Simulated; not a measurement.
## YTl (Pm-3m): the states at the Fermi level

```
Y Tl
1.0
     3.75100    0.00000    0.00000
     0.00000    3.75100    0.00000
     0.00000    0.00000    3.75100
Y Tl
1 1
Direct
  0.50000 0.50000 0.50000
  0.00000 0.00000 0.00000
```

All numbers here come from DFT LDA, scalar-relativistic, plane waves, PAW; levels and slopes on a dense k mesh at the converged density. No spin polarisation. Mesh 32×32×32, interpolated with the band slopes. The geometry was not relaxed.

### 1. The sheets

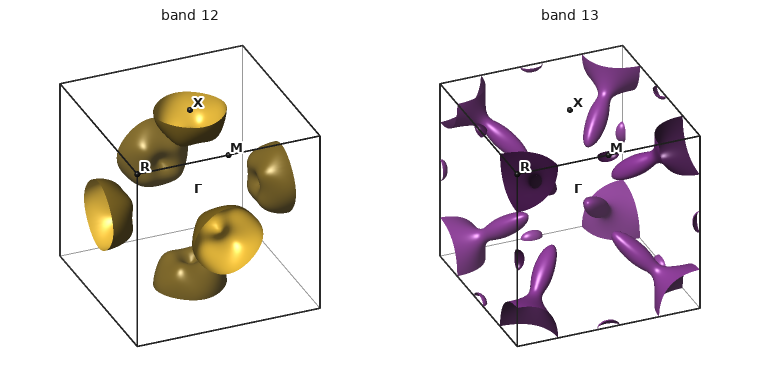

Fermi surface of this crystal. Each panel holds one band. The brighter face of a sheet looks towards empty states.

What does each sheet look like, and where are the electron and hole pockets?

Answer. Two bands cross the Fermi level; this is a three-dimensional metal.

Band 12: three hole pockets centred at X (each 2.5 % of the zone).
Band 13: one electron pocket centred at R (7.3 % of the zone) and three electron pockets centred at M (each 0.04 % of the zone).
A pocket cut by a face of the zone is counted once with the part on the opposite face.

What does the calculation give for N(E_F) and the Drude plasma frequency?

Answer. The density of states at the Fermi level is 1.7 states/eV per primitive cell. The intraband plasma frequency is 4.0 eV in all directions.

### 2. Weight on the atoms

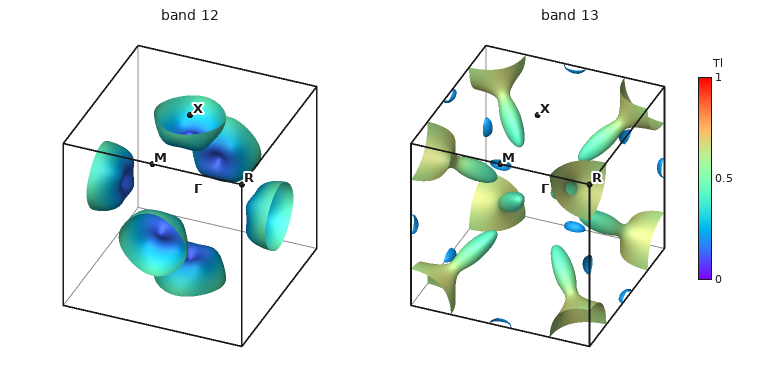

Fermi surface of this crystal, coloured by the weight of the states on Tl (Voronoi cells).

How much Tl character do the sheets have, and what else?

Answer. Band 12: Y (78 %) and Tl (22 %). Band 13: Tl (52 %) and Y (48 %).

### 3. Nesting

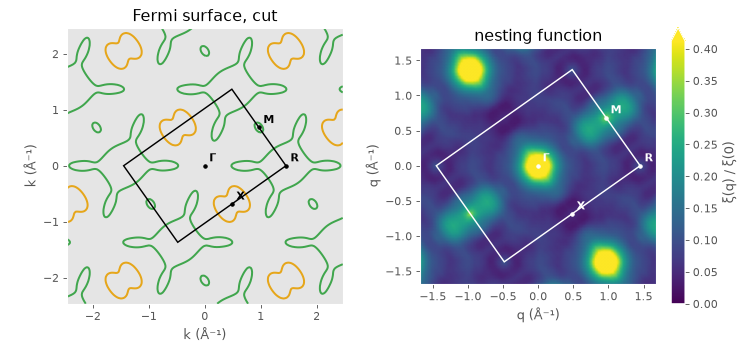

This crystal: a cut of the Fermi surface and the nesting function ξ(q) = Σ δ(ε_k) δ(ε_k+q) over all sheets (each δ a Gaussian as wide as the level changes between mesh points, at least 0.03 eV; heights depend on it), both in the plane through Γ, R and M.

Where does the nesting function have its highest maximum apart from q = 0?

Answer. The highest maximum lies at M, at q = (−0.50, −0.50, 0.00) in units of the primitive reciprocal vectors. It reaches 0.38 of the value at q = 0, against a mean of 0.11. A peak of ξ alone doesn't prove an instability there.

### 4. Cuts and bands

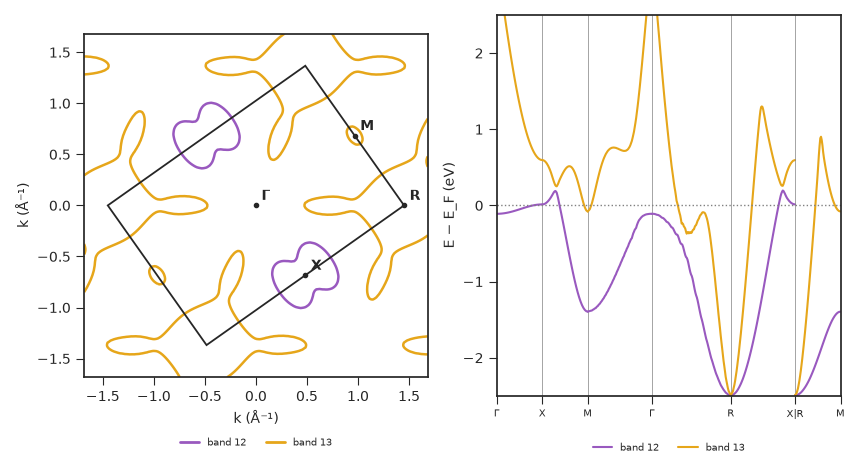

This crystal: cut through the Fermi surface in the plane through Γ, R and M, and the bands that cross the Fermi level.

Give each band's level at the labelled points, in eV from the Fermi level.

Answer.
```json
{"band": "band 12", "Γ": "−0.11", "R": "−2.49", "M": "−1.40", "X": "+0.01"}
{"band": "band 13", "Γ": "above", "R": "−2.49", "M": "−0.08", "X": "+0.60"}
```

Negative values are filled states; "above" and "below" lie outside the plotted window.

### 5. Speeds

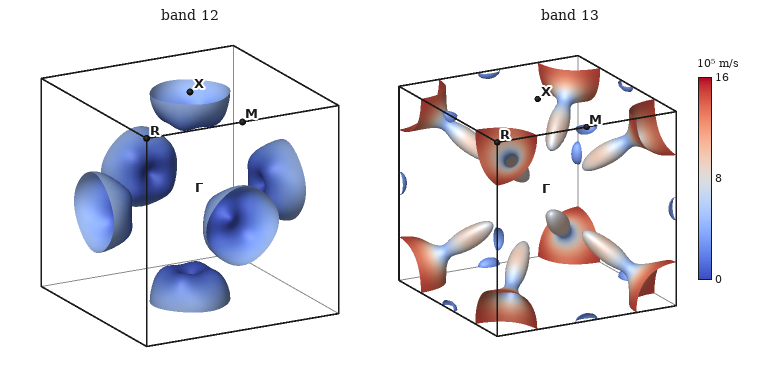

Fermi surface of this crystal, coloured by the Fermi speed.

Give the range and mean of the Fermi speed for each band.

Answer. Band 12: 0.47 to 5.2 × 10⁵ m/s over most of the sheet, 1.8 × 10⁵ m/s on average over states. Band 13: 3.3 to 14 × 10⁵ m/s over most of the sheet, 8.2 × 10⁵ m/s on average over states.

Which of these bands adds most to the density of states at the Fermi level?

Answer. Band 12, with 1.4 of 1.7 states/eV per cell.

Spin-orbit coupling is left out; with Y and Tl it can split, shift or remove sheets. Necks and pockets thinner than about two mesh steps aren't resolved, so separate pockets may in truth be joined.

Cost: 33 s on 1 thread of Arm Neoverse V2 (shared host), peak memory 0.65 GiB.
